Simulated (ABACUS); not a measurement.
Single-point calculation at one volume of an equation of state, with input and output: LaSb (part 2 of 2)

Continued. System: LaSb (Fm-3m, 2 atoms in the cell). Method: Kohn-Sham DFT of a periodic cell, PBEsol, PseudoDojo NC SR 0.4.1 PBEsol standard, no spin polarisation (ABACUS 3.10.1); cutoff 1510.23 eV, 7×7×7 k-mesh, fermi-dirac of 0.05 eV. The structure derives from an entry of the Crystallography Open Database. It belongs to a series of runs on one base structure; here: volume scaled by 1.04.

Geometry of the input (Å; fractional positions):
```
0.0000  3.2877  3.2877
3.2877  0.0000  3.2877
3.2877  3.2877  0.0000
La 0.0000  0.0000  0.0000
Sb 0.5000  0.5000  0.5000
```

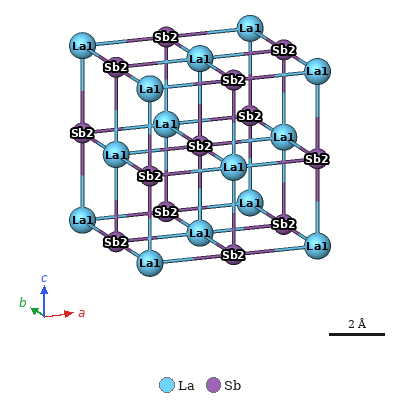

*The input geometry (ball-and-stick view of the cell 4 times as large as that of the calculation, set on its symmetry axes, seen slightly off an axis; atoms are numbered from 1 in the order of the input). An atom can appear more than once, as a periodic image.*

### The program's output, continued
```
 Make real space PAO into reciprocal space.
       max mesh points in Pseudopotential = 701
     dq(describe PAO in reciprocal space) = 0.01
                                    max q = 1269

 number of pseudo atomic orbitals for La is 4
WARNING: norm of atomic wavefunction # 2 of atomic type La is 0.999998, renormalized
WARNING: norm of atomic wavefunction # 3 of atomic type La is 0.993414, renormalized
WARNING: norm of atomic wavefunction # 4 of atomic type La is 0.969023, renormalized

 number of pseudo atomic orbitals for Sb is 3
WARNING: norm of atomic wavefunction # 2 of atomic type Sb is 0.999934, renormalized
WARNING: norm of atomic wavefunction # 3 of atomic type Sb is 0.99707, renormalized

 -------------------------------------------
 SELF-CONSISTENT
 -------------------------------------------
                                 init_chg = atomic

 PW ALGORITHM --------------- ION=   1  ELEC=   1--------------------------------

 Notice: Threshold on eigenvalues was too large.
 hsover_error=0.26 > DRHO=0.051279
 Origin diag ethr = 0.01
 New diag ethr = 0.000197227

 Density error is 0.0437971056758
                          Error Threshold = 0.000197226885244
----------------------------------------------------------
     Energy           Rydberg                 eV
----------------------------------------------------------
 E_KohnSham     -251.9633606912      -3428.1373926301
 E_Harris       -251.5465688093      -3422.4666481550
 E_Fermi        0.6779827035         9.2244279127
----------------------------------------------------------

 PW ALGORITHM --------------- ION=   1  ELEC=   2--------------------------------

 Density error is 0.00448449534848
                          Error Threshold = 0.000168450406445
----------------------------------------------------------
     Energy           Rydberg                 eV
----------------------------------------------------------
 E_KohnSham     -251.9715120374      -3428.2482973839
 E_Harris       -252.2855441908      -3432.5209240259
 E_Fermi        0.6785809898         9.2325680154
----------------------------------------------------------

 PW ALGORITHM --------------- ION=   1  ELEC=   3--------------------------------

 Density error is 0.000554000334893
                          Error Threshold = 1.72480590326e-05
----------------------------------------------------------
     Energy           Rydberg                 eV
----------------------------------------------------------
 E_KohnSham     -251.9731670453      -3428.2708149214
 E_Harris       -251.8775736235      -3426.9701996946
 E_Fermi        0.6791058597         9.2397092372
----------------------------------------------------------

 PW ALGORITHM --------------- ION=   1  ELEC=   4--------------------------------

 Density error is 1.22315810034e-05
                          Error Threshold = 2.13077051882e-06
----------------------------------------------------------
     Energy           Rydberg                 eV
----------------------------------------------------------
 E_KohnSham     -251.9733070696      -3428.2727200507
 E_Harris       -251.9785693454      -3428.3443169860
 E_Fermi        0.6799885055         9.2517182496
----------------------------------------------------------

 PW ALGORITHM --------------- ION=   1  ELEC=   5--------------------------------

 Density error is 1.39677040172e-07
                          Error Threshold = 4.70445423209e-08
----------------------------------------------------------
     Energy           Rydberg                 eV
----------------------------------------------------------
 E_KohnSham     -251.9733110360      -3428.2727740156
 E_Harris       -251.9706104634      -3428.2360308402
 E_Fermi        0.6801030118         9.2532761877
----------------------------------------------------------

 PW ALGORITHM --------------- ION=   1  ELEC=   6--------------------------------

 Density error is 1.23614237346e-08
                          Error Threshold = 5.37219385277e-10
----------------------------------------------------------
     Energy           Rydberg                 eV
----------------------------------------------------------
 E_KohnSham     -251.9733114005      -3428.2727789754
 E_Harris       -251.9732378599      -3428.2717784045
 E_Fermi        0.6801223401         9.2535391629
----------------------------------------------------------

 PW ALGORITHM --------------- ION=   1  ELEC=   7--------------------------------

 Density error is 1.4139467293e-10
                          Error Threshold = 4.75439374407e-11
----------------------------------------------------------
     Energy           Rydberg                 eV
----------------------------------------------------------
 E_KohnSham     -251.9733114030      -3428.2727790097
 E_KS(sigma->0) -251.9732138995      -3428.2714524059
 E_Harris       -251.9733996707      -3428.2739799532
 E_band         -16.3354334454       -222.2549741578
 E_one_elec     -91.1538740871       -1240.2120823595
 E_Hartree      57.4441350794        781.5675537614
 E_xc           -61.6547371738       -838.8557342564
 E_Ewald        -156.6086402144      -2130.7698629477
 E_entropy(-TS) -0.0001950071        -0.0026532076
 E_descf        0.0000000000         0.0000000000
 E_exx          0.0000000000         0.0000000000
 E_Fermi        0.6801250488         9.2535760156
----------------------------------------------------------

 charge density convergence is achieved
 final etot is -3428.272779 eV
 EFERMI = 9.2535760156 eV

 STATE ENERGY(eV) AND OCCUPATIONS    NSPIN == 1
 1/5 kpoint (Cartesian) = 0.0000 0.0000 0.0000 (9409 pws)
       1       -23.3149     0.00583090
       2       -18.3378     0.00583090
       3       -18.3378     0.00583090
       4       -18.3120     0.00583090
       5       -18.3120     0.00583090
       6       -18.3120     0.00583090
       7       -6.90418     0.00583090
       8       -6.90418     0.00583090
       9       -6.90418     0.00583090
      10       0.445056     0.00583090
      11        9.49954    4.22787e-05
      12        9.49954    4.22787e-05
      13        10.5797    1.76710e-14
      14        10.5797    1.76710e-14
      15        10.5797    1.76710e-14
      16        11.2439    3.00403e-20
      17        11.2439    3.00403e-20

 2/5 kpoint (Cartesian) = 0.021726 0.021726 0.021726 (9477 pws)
       1       -23.3121      0.0466472
       2       -18.3381      0.0466472
       3       -18.3381      0.0466472
       4       -18.3119      0.0466472
       5       -18.3118      0.0466472
       6       -18.3118      0.0466472
       7       -6.96187      0.0466472
       8       -6.90530      0.0466472
       9       -6.90530      0.0466472
      10       0.640675      0.0466472
      11        8.55845      0.0466472
      12        8.94687      0.0465463
      13        8.94687      0.0465463
      14        10.6157    6.88295e-14
      15        10.7814    2.50172e-15
      16        10.7814    2.50172e-15
      17        11.2981    8.13790e-20

 3/5 kpoint (Cartesian) = 0.043452 0.043452 0.043452 (9477 pws)
       1       -23.3059      0.0466472
       2       -18.3388      0.0466472
       3       -18.3388      0.0466472
       4       -18.3117      0.0466472
       5       -18.3112      0.0466472
       6       -18.3112      0.0466472
       7       -7.08592      0.0466472
       8       -6.90779      0.0466472
       9       -6.90779      0.0466472
      10        1.11952      0.0466472
      11        7.19479      0.0466472
      12        8.21245      0.0466472
      13        8.21245      0.0466472
      14        10.7393    5.80559e-15
      15        11.1017    4.13214e-18
      16        11.1017    4.13214e-18
      17        11.3824    1.50571e-20

 4/5 kpoint (Cartesian) = 0.065178 0.065178 0.065178 (9477 pws)
       1       -23.3008      0.0466472
       2       -18.3393      0.0466472
       3       -18.3393      0.0466472
       4       -18.3115      0.0466472
       5       -18.3107      0.0466472
       6       -18.3107      0.0466472
       7       -7.18042      0.0466472
       8       -6.90975      0.0466472
       9       -6.90975      0.0466472
      10        1.56826      0.0466472
      11        6.29704      0.0466472
      12        7.79941      0.0466472
      13        7.79941      0.0466472
      14        10.9857    4.20671e-17
      15        11.2239    3.58604e-19
      16        11.2239    3.58604e-19
      17        11.3952    1.16573e-20

 5/5 kpoint (Cartesian) = 0.0000 0.0000 0.043452 (9481 pws)
       1       -23.3113      0.0349854
       2       -18.3384      0.0349854
       3       -18.3376      0.0349854
       4       -18.3121      0.0349854
       5       -18.3116      0.0349854
       6       -18.3116      0.0349854
       7       -6.95185      0.0349854
       8       -6.91983      0.0349854
       9       -6.91983      0.0349854
      10       0.681477      0.0349854
      11        8.09548      0.0349854
      12        9.17696      0.0287702
      13        9.17696      0.0287702
      14        10.1416    6.76360e-10
      15        11.0264    1.39631e-17
      16        11.0264    1.39631e-17
      17        11.3052    5.29442e-20

------------------------------------------------------------------------------------------
 TOTAL-FORCE (eV/Angstrom)
------------------------------------------------------------------------------------------
                       La1         0.0000000000         0.0000000000         0.0000000000
                       Sb1         0.0000000000         0.0000000000         0.0000000000
------------------------------------------------------------------------------------------

----------------------------------------------------------------
 TOTAL-STRESS (KBAR)
----------------------------------------------------------------
       -29.1426358650         0.0000000000         0.0000000000
        -0.0000000000       -29.1426358650         0.0000000000
        -0.0000000000         0.0000000000       -29.1426358650
----------------------------------------------------------------
 TOTAL-PRESSURE: -29.142636 KBAR

 --------------------------------------------
 !FINAL_ETOT_IS -3428.2727790097260367 eV
 --------------------------------------------
```

### Key numbers

| quantity | value |
| --- | --- |
| outcome | converged |
| space group (tolerance 0.01 Å) | Fm-3m (225) |
| electrons treated | 26 |
| free energy | −3428.2728 eV |
| Fermi energy | 9.254 eV |
| gap on the k-point mesh | none (metallic) |
| pressure | −2.91 GPa |
| largest force (length of the vector) | under 0.001 eV/Å |
| hardware | 4 threads of AMD EPYC (Zen 5), 32 GiB of memory available, shared host |
